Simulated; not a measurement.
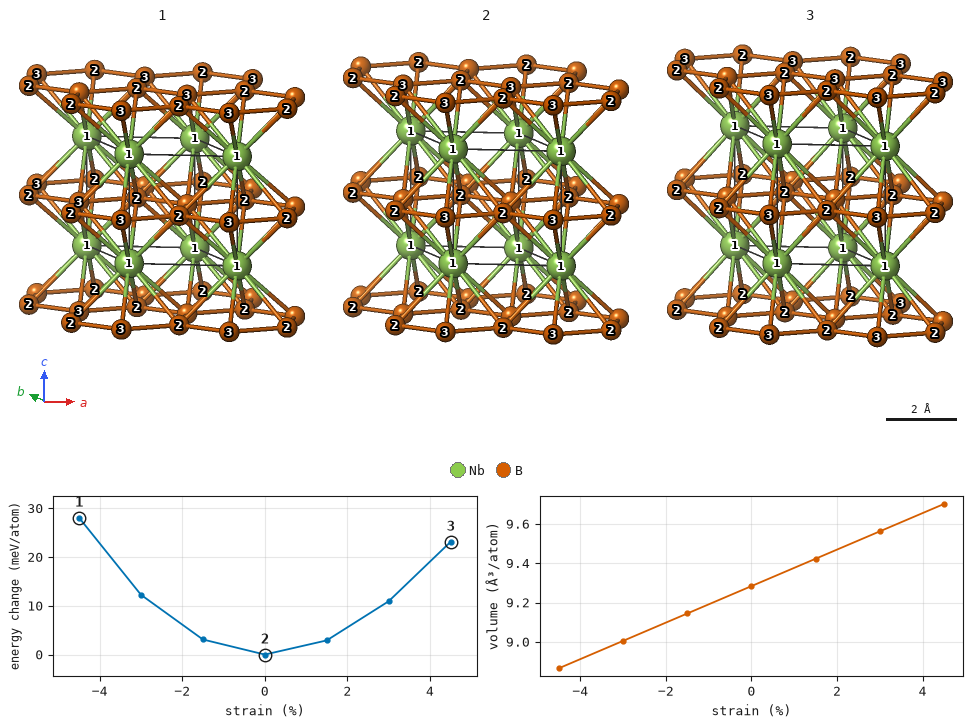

Members of a series of calculations on crystalline NbB2 (set up in P6/mmm), marked on the first curve. A ball-and-stick model of the cell of the calculation, seen slightly off an axis.

The calculation used DFT PBE, scalar-relativistic, plane waves, PAW. (plane-wave cutoff 420 eV; k-point mesh 15 × 15 × 12; occupations gaussian; smearing width 0.1 eV; no spin polarisation)

Question: Describe the series.

Answer: Strain along c alone, the other axes held, atoms relaxed. 1 (strain −4.5 %): energy change 28.1 meV/atom, volume 8.87 Å³ per atom. 2 (strain 0.0 %): energy change 0.0 meV/atom, volume 9.28 Å³ per atom. 3 (strain 4.5 %): energy change 23.1 meV/atom, volume 9.70 Å³ per atom. The rest compares 1 with 3. The drawn cell changes as follows: a = b unchanged at 3.108 Å, c 3.179 → 3.479 Å (+9.4 %); the volume changes by +9.4 %. Some distances before and after: B–Nb 2.397 → 2.499 Å.

Cost: 7 of the runs behind this (PBE single point; inputs of 3 atoms) needed 2.7 to 4.8 s of wall time each (median 2.9 s), on one thread (processor not recorded). The program was a development build.
